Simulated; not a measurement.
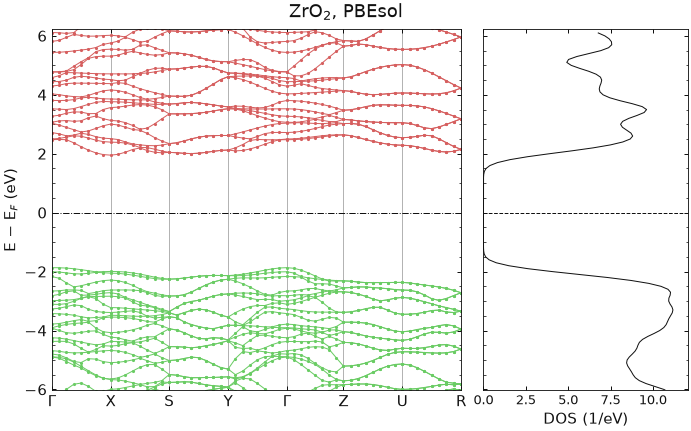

Band structure and density of states. Energies are counted from the Fermi level. The path runs straight from each named point to the next. The DOS curve is built from the levels of the k mesh with Gaussians 0.55 eV wide, which also blur the band edges; ripples of that width can come from the mesh.

**What lattice type does the k path imply?**

A primitive orthorhombic lattice: the path Γ–X–S–Y–Γ–Z–U–R runs through the special points of its Brillouin zone.

Input of the run:

```yaml
crystal:
  lattice:
    - [5.26, 0.0, 0.0]
    - [0.0, 5.068, 0.0]
    - [0.0, 0.0, 5.077]
  atoms:
    - { symbol: Zr, position: [0.53, 0.733, 0.25] }
    - { symbol: Zr, position: [0.47, 0.267, 0.75] }
    - { symbol: Zr, position: [0.03, 0.267, 0.25] }
    - { symbol: Zr, position: [0.97, 0.733, 0.75] }
    - { symbol: O, position: [0.729, 0.463, 0.5] }
    - { symbol: O, position: [0.271, 0.537, 0.0] }
    - { symbol: O, position: [0.229, 0.537, 0.5] }
    - { symbol: O, position: [0.771, 0.463, 0.0] }
    - { symbol: O, position: [0.861, 0.932, 0.394] }
    - { symbol: O, position: [0.139, 0.068, 0.894] }
    - { symbol: O, position: [0.361, 0.068, 0.394] }
    - { symbol: O, position: [0.639, 0.932, 0.894] }
kpoints:
  mp_grid: { grid: [5, 5, 5] }
  band_path:
    path:
      - [0.0, 0.0, 0.0]
      - [0.0, 0.5, 0.0]
      - [0.0, 0.5, 0.5]
      - [0.0, 0.0, 0.5]
      - [0.0, 0.0, 0.0]
      - [0.5, 0.0, 0.0]
      - [0.5, 0.5, 0.0]
      - [0.5, 0.5, 0.5]
    npoints: 8
scf:
  occupations: { method: fermi_dirac, width: 0.05 }
hamiltonian:
  xc: pbesol
  pseudopotentials: { kind: all_electron, lapw: { basis_error: 0.002 } }
output:
  forces: true
  stress: true
  eigenvalues: true
```

System: ZrO₂, space group Pca2_1, 12 atoms in the cell.

Computed with an electronic-structure code: PBEsol, all-electron LAPW, no spin polarisation, no spin-orbit coupling, 5×5×5 k mesh, Fermi-Dirac smearing of 0.05 eV.

**Metal, semiconductor or insulator, and what is the gap?**

A wide-gap semiconductor or insulator. The gap along this path is 3.82 eV and indirect, from the valence-band top at Γ to the conduction-band bottom at X; the smallest direct gap is 3.95 eV, at X. At S the lowest conduction band lies only 0.09 eV higher.

**What are the direct gaps at Γ, Z and S?**

The direct gaps are 4.34 eV at Γ, 4.95 eV at Z and 4.30 eV at S.

**How many bands meet at the valence-band top?**

The top valence level at Γ is a single band, not degenerate (spin aside). The next level lies only 0.14 eV lower.

**How much do the top valence band and the lowest conduction band disperse along the path?**

The top valence band spans 0.9 eV and the lowest conduction band 0.7 eV.

LDA, GGA and most meta-GGA functionals understate gaps. The usual form of ZrO2 is monoclinic. In reduced coordinates of the cell that was run, X is (0, 0.5, 0), S is (0, 0.5, 0.5), Y is (0, 0, 0.5), Z is (0.5, 0, 0), U is (0.5, 0.5, 0) and R is (0.5, 0.5, 0.5).

A run of the PBEsol band structure behind this (12 atoms in its input) took 71 s on 8 threads of Intel Xeon at 2.7 GHz, with a peak memory of 1.7 GiB. Launch command: `dft run input.yaml --threads 8 --pin off --max-ram 24576MiB --backend cpu --events-out ev --progress --plain --runs-dir out`. The host was shared with other jobs. The program was a development build.
